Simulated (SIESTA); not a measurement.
**Energy of AlPt along an even scaling of the cell**

System: AlPt (Pm-3m, 2 atoms in the cell).
Method: Kohn-Sham DFT of a periodic cell, PBEsol, PseudoDojo 0.4 standard, converted to PSML, no spin polarisation (SIESTA 5.4.2).

The 7 runs differ only in the geometry, by an even scaling of the cell at fixed fractional positions. The structure derives from a Materials Project entry.

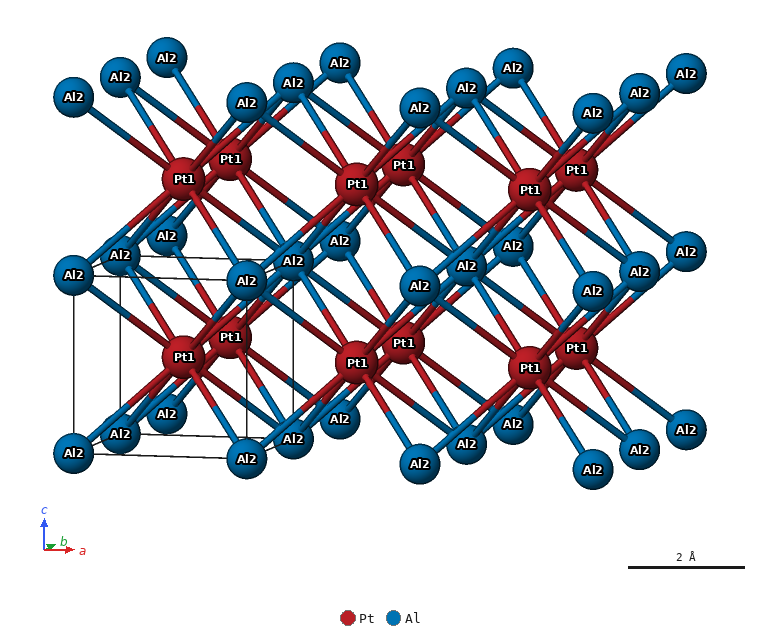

Figure 1. The structure of run 4 (ball-and-stick view of the cell of the calculation, repeated 3 × 2 × 2, seen slightly off an axis; atoms are numbered from 1 in the order of the input). An atom can appear more than once, as a periodic image.

**Input of run 4**
```
SystemName                      AlPt
SystemLabel                     AlPt
NumberOfSpecies                 2
NumberOfAtoms                   2
%block ChemicalSpeciesLabel
  1  78 Pt
  2  13 Al
%endblock ChemicalSpeciesLabel

LatticeConstant                 1.0 Ang
%block LatticeVectors
     3.0915460000     0.0000000000     0.0000000000
     0.0000000000     3.0915460000     0.0000000000
     0.0000000000     0.0000000000     3.0915460000
%endblock LatticeVectors
AtomicCoordinatesFormat         Fractional
%block AtomicCoordinatesAndAtomicSpecies
     0.5000000000     0.5000000000     0.5000000000  1  Pt
     0.0000000000     0.0000000000     0.0000000000  2  Al
%endblock AtomicCoordinatesAndAtomicSpecies

%block kgrid.MonkhorstPack
    9   0   0  0.0
    0   9   0  0.0
    0   0   9  0.0
%endblock kgrid.MonkhorstPack
XC.Functional                   GGA
XC.Authors                      PBEsol
PAO.BasisSize                   DZP
PAO.EnergyShift                 0.003 Ry
Mesh.Cutoff                     800 Ry
OccupationFunction              FD
ElectronicTemperature           0.05 eV
MaxSCFIterations                120
SCF.MustConverge                false
SCF.Mixer.Method                Pulay
SCF.Mixer.Weight                0.25
SCF.Mixer.History               8
SCF.DM.Tolerance                5.0e-05
SCF.H.Tolerance                 1.0e-03 eV
WriteForces                     true
Charge.Mulliken                 end
%block PAO.Basis
  Pt 5
  n=5 0 2
    2.732 0.000
  n=6 0 2
    7.268 0.000
  n=5 1 2
    3.260 0.000
  n=6 1 1
    7.268
  n=5 2 2
    5.669 0.000
%endblock PAO.Basis
```

Command:
```bash
siesta < AlPt.fdf > AlPt.out 2>&1
```

Lattice vectors (Å) and fractional positions of run 4:
```
   3.091546    0.000000    0.000000
   0.000000    3.091546    0.000000
   0.000000    0.000000    3.091546
Pt  0.500000  0.500000  0.500000
Al  0.000000  0.000000  0.000000
```

Run 5 differs from it as follows:
```diff
-     3.0915460000     0.0000000000     0.0000000000
-     0.0000000000     3.0915460000     0.0000000000
-     0.0000000000     0.0000000000     3.0915460000
+     3.1120204112     0.0000000000     0.0000000000
+     0.0000000000     3.1120204112     0.0000000000
+     0.0000000000     0.0000000000     3.1120204112
```

**Results, with one run withheld**

| run | volume per atom (Å³) | free energy per atom, from the lowest run given (meV) | pressure (GPa) |
| --- | --- | --- | --- |
| 1 | 13.888 | 8.92 | 7.03 |
| 2 | 14.183 | 0.32 | 2.40 |
| 3 | 14.478 | 0.00 | −1.92 |
| 4 | 14.774 | 7.20 | −5.81 |
| 5 | 15.069 | ? | ? |
| 6 | 15.365 | 40.57 | −12.04 |
| 7 | 15.660 | 65.26 | −14.68 |

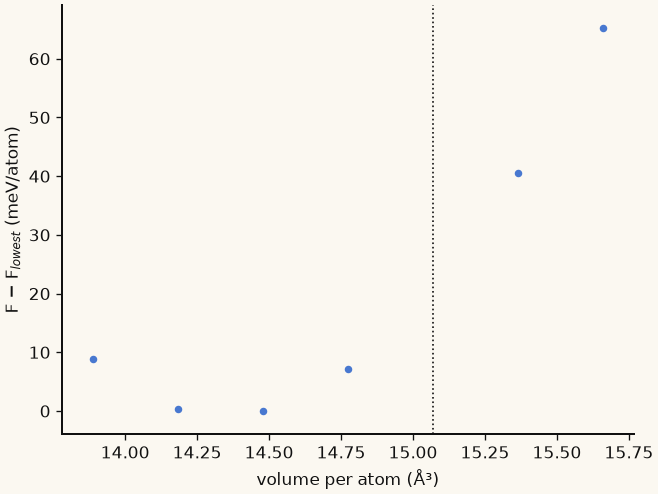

Figure 2. Free energy per atom of the runs given; the dotted line marks run 5.

Estimate the energy of run 5 from the others.

A cubic polynomial in V^(−2/3) (the Birch–Murnaghan form), fitted to the 6 runs given, misses them by at most 0.03 meV per atom. With x = V^(−2/3) − 0.16662 Å⁻², it reads F = 4.8511 − 4031.1 x + 7.0973e+05 x² + 1.9099e+06 x³ (meV per atom). At run 5 it gives 20.94 meV per atom, and the run itself gives 21.00. The slope of the fit gives a pressure −dF/dV of −9.10 GPa there, and the run prints −9.08 GPa. The fit has its minimum at 14.339 Å³ per atom, where V d²F/dV² gives 207 GPa: the bulk modulus at this level, since symmetry fixes the shape and the positions.

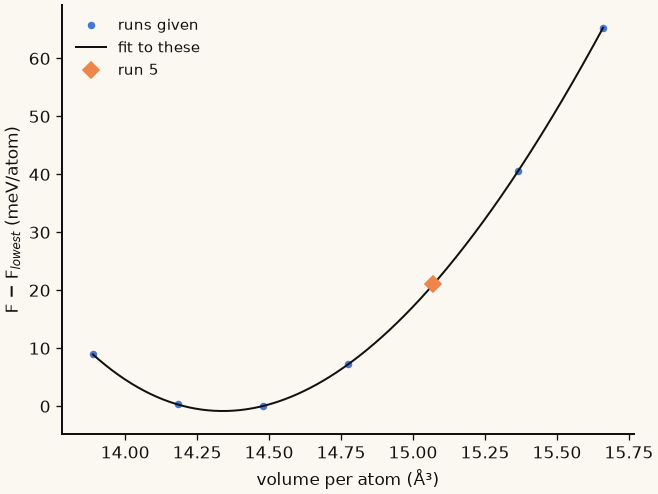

Figure 3. The fit and the withheld run.

**Some lines of the output (run 5)**
```
[...]
outcell: Cell volume (Ang**3)        :     30.1389
stepf: Fermi-Dirac step function
siesta: Etot    =     -3612.445768
siesta: FreeEng =     -3612.456802
        iscf     Eharris(eV)        E_KS(eV)     FreeEng(eV)     dDmax    Ef(eV) dHmax(eV)
siesta: E_KS(eV) =            -3617.1679
siesta: E_KS - E_eggbox =     -3617.1679
siesta: Etot    =     -3617.167876
siesta: FreeEng =     -3617.174703
siesta:         Fermi =      -4.491120
siesta: Cell volume =         30.138894 Ang**3
    Orbital volume contribution        =           2.741338 eV
```

Notes: Points of doubt noted for this run: mulliken charges mean little with such far-reaching orbitals. Spin–orbit coupling is left out, which matters for Pt. With a small basis of atomic orbitals these values can differ much from converged plane-wave results.

Timing: 7 timed runs behind this (PBEsol single point; inputs of 2 atoms) took 61 to 70 s of wall time each (median 64 s), on one thread of AMD EPYC 9R45 (Zen 5). The hosts were shared, so the times are rough.
